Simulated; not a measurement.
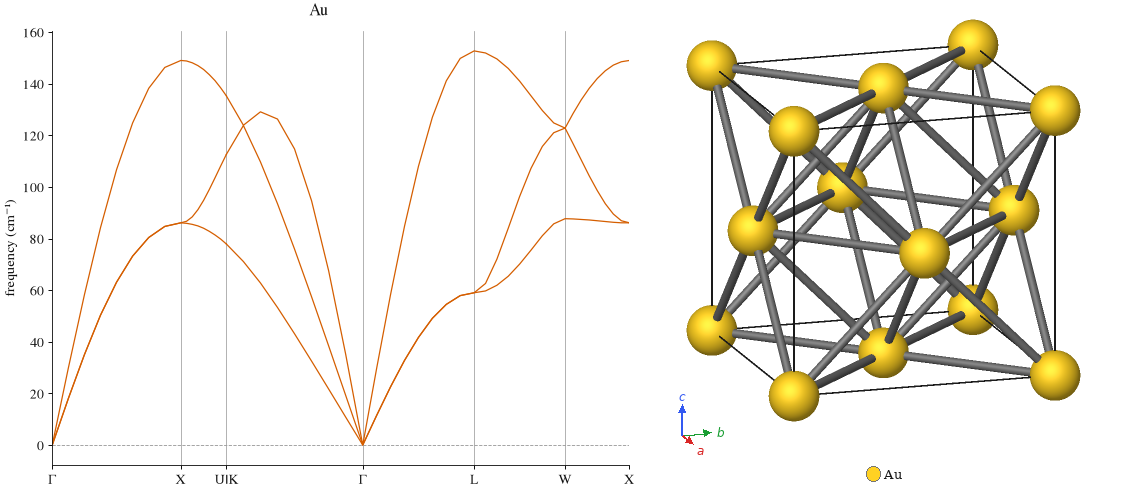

The figure shows the phonon dispersion along Γ–X–U|K–Γ–L–W–X for Au, space group Fm-3m (No. 225). Imaginary frequencies are drawn as negative. The conventional cell is drawn beside the plot.

The given structure:
```yaml
crystal:
  lattice:
    - [0.00000, 2.04166, 2.04166]
    - [2.04166, 0.00000, 2.04166]
    - [2.04166, 2.04166, 0.00000]
  atoms:
    - { symbol: Au, position: [0.00000, 0.00000, 0.00000] }
```

Method: harmonic phonon frequencies at points of high symmetry, interpolated from the force constants of a q mesh with the long-range term in polar insulators, imaginary frequencies are negative; plane waves with PAW datasets, Γ-centred k mesh. Level: PBEsol, no spin polarisation.

- wave cutoff: 420 eV
- k mesh: 20×20×20
- occupations: Fermi–Dirac
- smearing width: 0.15 eV
- pressure: 0 GPa
- phonon method: linear response
- q mesh: 2×2×2

This calculation gives: highest frequency on the path 152.7 cm⁻¹ and lowest frequency at U 77.9 cm⁻¹.

Now the cell is expanded by 2.0 % in volume, to 17.36 Å³/atom. How do these quantities change?

The highest frequency on the path falls from 152.7 to 143.8 cm⁻¹ (−5.8 %) and the lowest frequency at U falls from 77.9 to 73.1 cm⁻¹ (−6.2 %). The shift of the highest frequency on the path amounts to a Grüneisen parameter of 3.03.

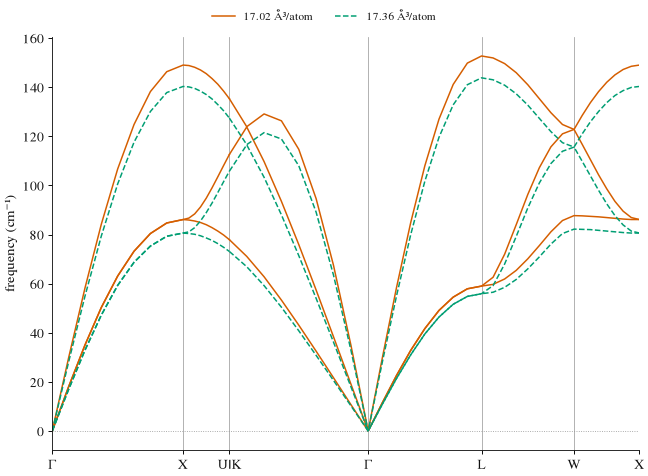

The two results together.

For both, limits of the calculation: metal sensitive to the k mesh.

Cost: of two timed runs behind this (PBEsol phonon), the shorter took 52 s of wall time and the longer 53 s, on one thread of Intel Xeon 6975P-C (Granite Rapids). Launch command: `dft run input.yaml --threads 1 --pin off --max-ram 3072MiB --backend cpu --events-out ev --progress --plain --runs-dir out`. The hosts were shared with other jobs. The program was a development build.
